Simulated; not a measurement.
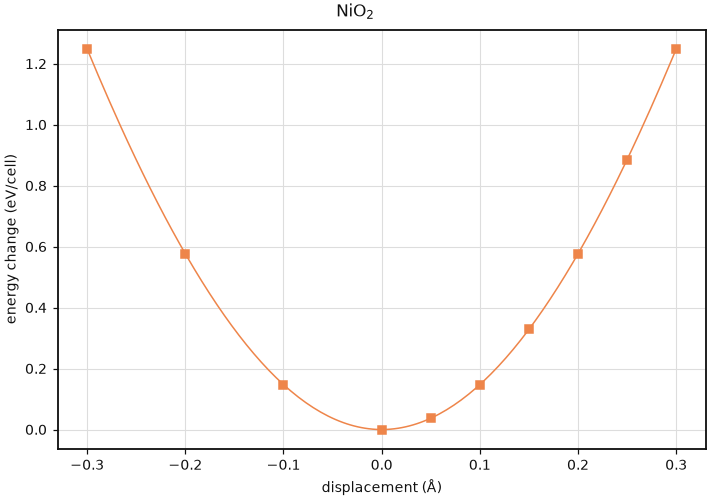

Plotted: energy change against displacement for NiO₂, space group P-3m1 (No. 164).

Structure:
```yaml
crystal:
  lattice:
    - [-5.56905, 0.00000, 0.00000]
    - [-2.78453, 4.82294, 0.00000]
    - [-2.78453, 0.00000, -4.87891]
  atoms:
    - { symbol: Ni, position: [0.75000, 0.00000, 0.50000] }
    - { symbol: Ni, position: [0.75000, 0.50000, 0.50000] }
    - { symbol: Ni, position: [0.25000, 0.00000, 0.50000] }
    - { symbol: Ni, position: [0.25000, 0.50000, 0.50000] }
    - { symbol: O, position: [0.51227, 0.16667, 0.30879] }
    - { symbol: O, position: [0.51227, 0.66667, 0.30879] }
    - { symbol: O, position: [0.01227, 0.16667, 0.30879] }
    - { symbol: O, position: [0.01227, 0.66667, 0.30879] }
    - { symbol: O, position: [0.48773, 0.33333, 0.69121] }
    - { symbol: O, position: [0.48773, 0.83333, 0.69121] }
    - { symbol: O, position: [0.98773, 0.33333, 0.69121] }
    - { symbol: O, position: [0.98773, 0.83333, 0.69121] }
```

Calculation: one atom of a crystal moved along a line, all else fixed, by plane-wave density functional theory with PAW datasets, free energies less that of the undisturbed cell, pressure positive in compression; scalar-relativistic. Level: PBEsol, no spin polarisation.

wave cutoff 420 eV; k mesh 6×6×6; occupations Gaussian; smearing width 0.05 eV; k shift (0, 0, 0) (mesh steps); start relaxed; moved atom 1; direction (0, 0, 1) (Cartesian unit vector).

The points at displacement −0.2, 0.1 and 0.3 follow from computed ones by symmetry.

From this curve and the settings, what does the calculation give for the force along the direction (sum over moved atoms), pressure and gap on the k mesh at the same points?

The force along the direction (sum over moved atoms) falls from 7.7 eV/Å at displacement −0.30 Å to −7.7 eV/Å at 0.30 Å, and changes sign near 0.00 Å. The pressure goes from 2.560 GPa at displacement −0.30 Å to 2.560 GPa at 0.30 Å, not monotonically, with a low of 0.015 GPa at 0.00 Å. The gap on the k mesh stays open and runs from 0.700 eV at displacement −0.30 Å to 0.700 eV at 0.30 Å, with its largest value, 1.040 eV, at 0.00 Å.

```tsv
displacement (Å)	force along the direction (sum over moved atoms) (eV/Å)	pressure (GPa)	gap on the k mesh (eV)
-0.30	7.7	2.560	0.700
-0.20	5.6	1.200	0.891
-0.10	2.9	0.320	0.994
0.00	0.0	0.015	1.040
0.05	-1.5	0.092	1.026
0.10	-2.9	0.320	0.994
0.15	-4.3	0.692	0.949
0.20	-5.6	1.200	0.891
0.25	-6.7	1.829	0.819
0.30	-7.7	2.560	0.700
```

Note: run without spin, though Ni often carries a moment.

Time and hardware: 7 of the runs behind this (PBEsol single point; inputs of 12 atoms) needed 20 to 47 s of wall time each (median 41 s), on one thread of Intel Xeon 6975P-C (Granite Rapids). Launch command: `dft run input.yaml --threads 1 --pin off --max-ram 2560MiB --backend cpu --events-out ev --progress --plain --runs-dir out`. The hosts were shared, and the program was a development build.
